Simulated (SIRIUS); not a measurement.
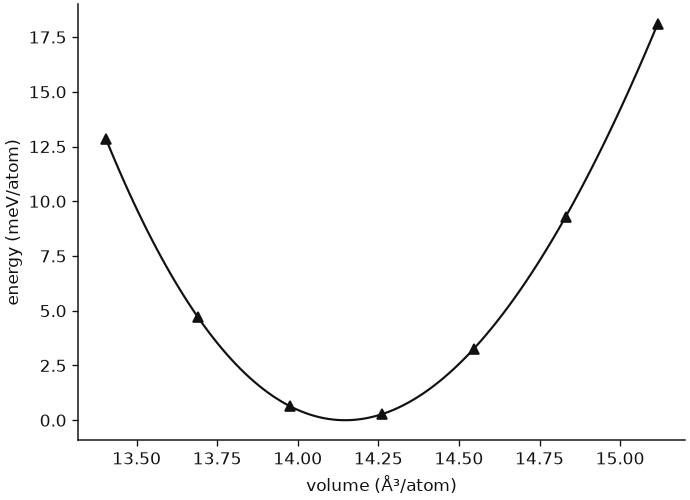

The plot gives the computed energy against volume for BeS, space group F-43m (No. 216).

Cell as given: a = 3.429 Å, b = 3.429 Å, c = 3.429 Å, α = 60.00°, β = 60.00°, γ = 60.00°; 2 atoms.

Method: all-electron LAPW DFT, no spin polarisation; energies at scaled volumes of the given cell, shape and fractions fixed, counted from the fit's minimum, third-order Birch-Murnaghan fit (SIRIUS 7.12.0). Level: PBEsol.

k mesh 9×9×9; occupations Fermi–Dirac; smearing width 0.05 eV; potentials all electron FP LAPW; program settings basis apw+lo standard, gk cutoff 3.76 1/bohr, pw cutoff 20 1/bohr.

Tabulate the plotted points.

```json
{"volume (Å³/atom)": "13.40", "energy (meV/atom)": "12.86"}
{"volume (Å³/atom)": "13.69", "energy (meV/atom)": "4.71"}
{"volume (Å³/atom)": "13.98", "energy (meV/atom)": "0.66"}
{"volume (Å³/atom)": "14.26", "energy (meV/atom)": "0.26"}
{"volume (Å³/atom)": "14.55", "energy (meV/atom)": "3.25"}
{"volume (Å³/atom)": "14.83", "energy (meV/atom)": "9.29"}
{"volume (Å³/atom)": "15.12", "energy (meV/atom)": "18.08"}
```

Cost: a run of the PBEsol equation of state behind this (2 atoms in its input) took 1.9 min on one thread of Intel Xeon 6975P-C (Granite Rapids). The host was shared with other jobs.
